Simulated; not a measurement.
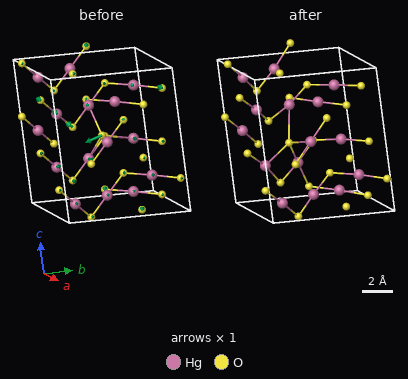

The structure of a defect cell of composition Hg15O16 before (left) and after (right) a relaxation, at one scale. The green arrows give the displacements, at their true length.

A ball-and-stick model of the cell of the calculation (origin shifted), seen slightly off an axis.

Case: O interstitial, charge +0, atoms relaxed at the host's cell.

Theory: DFT PBE+D3(BJ), scalar-relativistic, plane waves, PAW.

Input
```yaml
crystal:
  lattice:
    - [5.4890962418, 3.1691311929, 0.0]
    - [0.0, 0.0, 8.843774325]
    - [1.8296987474, -9.5073935785, 0.0]
  atoms:
    - { symbol: Hg, position: [0.4926621098, 0.5, 0.7536689451] }
    - { symbol: Hg, position: [0.2926621098, 0.5, 0.3536689451] }
    - { symbol: Hg, position: [0.0926621098, 0.5, 0.9536689451] }
    - { symbol: Hg, position: [0.8926621098, 0.5, 0.5536689451] }
    - { symbol: Hg, position: [0.6926621098, 0.5, 0.1536689451] }
    - { symbol: Hg, position: [0.8463310549, 0.1666666667, 0.6926621098] }
    - { symbol: Hg, position: [0.6463310549, 0.1666666667, 0.2926621098] }
    - { symbol: Hg, position: [0.4463310549, 0.1666666667, 0.8926621098] }
    - { symbol: Hg, position: [0.2463310549, 0.1666666667, 0.4926621098] }
    - { symbol: Hg, position: [0.0463310549, 0.1666666667, 0.0926621098] }
    - { symbol: Hg, position: [0.6610068353, 0.8333333333, 0.5536689451] }
    - { symbol: Hg, position: [0.4610068353, 0.8333333333, 0.1536689451] }
    - { symbol: Hg, position: [0.2610068353, 0.8333333333, 0.7536689451] }
    - { symbol: Hg, position: [0.0610068353, 0.8333333333, 0.3536689451] }
    - { symbol: Hg, position: [0.8610068353, 0.8333333333, 0.9536689451] }
    - { symbol: O, position: [0.621181304, 0.0, 0.689409348] }
    - { symbol: O, position: [0.421181304, 0.0, 0.289409348] }
    - { symbol: O, position: [0.221181304, 0.0, 0.889409348] }
    - { symbol: O, position: [0.021181304, 0.0, 0.489409348] }
    - { symbol: O, position: [0.821181304, 0.0, 0.089409348] }
    - { symbol: O, position: [0.910590652, 0.6666666667, 0.821181304] }
    - { symbol: O, position: [0.710590652, 0.6666666667, 0.421181304] }
    - { symbol: O, position: [0.510590652, 0.6666666667, 0.021181304] }
    - { symbol: O, position: [0.310590652, 0.6666666667, 0.621181304] }
    - { symbol: O, position: [0.110590652, 0.6666666667, 0.221181304] }
    - { symbol: O, position: [0.468228044, 0.3333333333, 0.489409348] }
    - { symbol: O, position: [0.268228044, 0.3333333333, 0.089409348] }
    - { symbol: O, position: [0.068228044, 0.3333333333, 0.689409348] }
    - { symbol: O, position: [0.868228044, 0.3333333333, 0.289409348] }
    - { symbol: O, position: [0.668228044, 0.3333333333, 0.889409348] }
    - { symbol: O, position: [0.9375, 0.8888888889, 0.75] }
  host:
    lattice:
      - [3.6593974946, 0.0, 0.0]
      - [-1.8296987473, 3.1691311928, 0.0]
      - [0.0, 0.0, 8.843774325]
    atoms:
      - { symbol: Hg, position: [0.2316552746, 0.2316552746, 0.5] }
      - { symbol: Hg, position: [0.0, 0.7683447254, 0.1666666667] }
      - { symbol: Hg, position: [0.7683447254, 0.0, 0.8333333333] }
      - { symbol: O, position: [0.55295326, 0.55295326, 0.0] }
      - { symbol: O, position: [0.0, 0.44704674, 0.6666666667] }
      - { symbol: O, position: [0.44704674, 0.0, 0.3333333333] }
basis:
  ecutwfc: 420
  xc_grid: 2
kpoints:
  mp_grid: { grid: [3, 2, 3], shift: [0.0, 0.5, 0.0] }
hamiltonian:
  xc: pbe
  dispersion: d3bj
scf:
  occupations: { method: gaussian, width: 0.01 }
output:
  forces: true
  stress: false
  eigenvalues: true
  charged_corrections:
    defect_position: [0.9375, 0.88888889, 0.75]
    epsilon: [[9.6729, 0.0, 0.0], [0.0, 9.6729, 0.0], [0.0, 0.0, 11.9681]]
relax:
  adjacent_minimum: "off"
  f_tol: 0.025
  max_steps: 45
```

Q: Describe what moved and what it gained.

A: The run was cut off at its time limit before it had confirmed the relaxation, so the last structure need not be the relaxed one. After 18 accepted moves (20 points after the start) the energy has fallen by 1.831 eV per cell of the calculation. Largest force component: 2.4 eV/Å at the start, 0.14 eV/Å at the end. The line search rejected the trial steps at points 6, 10 of the run, counted from 0. The atom that moves furthest is O31 (1.24 Å along [−2 −2 −1]). By element the largest moves are O 1.24 Å, Hg 0.51 Å. The cell stays as it was. Among the contacts that change: Hg4–O31 3.895 → 2.512 Å, Hg6–O31 2.543 → 3.779 Å, Hg11–O17 2.913 → 2.181 Å, Hg13–O31 2.097 → 2.542 Å. New bonds form: Hg11–O17 (2.91 → 2.18 Å). Among the angles between lasting bonds that change: O22–Hg11–O31 117.7° → 85.9°, O16–Hg11–O31 60.6° → 88.6°, Hg3–O21–Hg15 107.3° → 119.9°.

Limits of the set-up: the periodic images lie only 6.3 Å apart, so the values are limited by the cell's size.

The PBE+D3(BJ) relaxation behind this (31 atoms in its input) was stopped at its time limit after 21 min of wall time on 4 threads (processor not recorded). The program was a development build.
